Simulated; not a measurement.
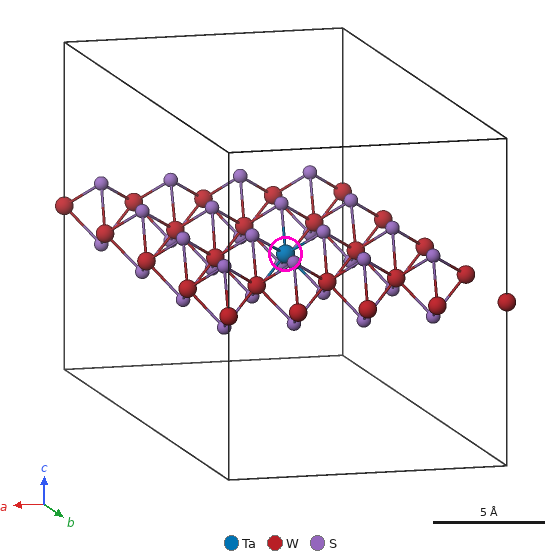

The structure above is drawn in ball-and-stick style and viewed from a general direction. Lines trace the edges of the supercell. The host is WS₂, in a cell of 48 sites, and the cell carries a charge of +1. A ring marks the defect's site.

Q: Describe the defect.

A: Tantalum on a tungsten site (a substitutional impurity). It is bonded to six S in a trigonal prismatic arrangement at about 2.4 Å. Some metal-metal contacts may not be counted.

The atoms were relaxed in the host's cell with DFT PBE+D3(BJ), scalar-relativistic, plane waves, PAW.

Cost: the PBE+D3(BJ) relaxation behind this took 2.3 min of wall time on 4 threads of Intel Xeon Platinum 8488C (Sapphire Rapids). Shared machine; development build.
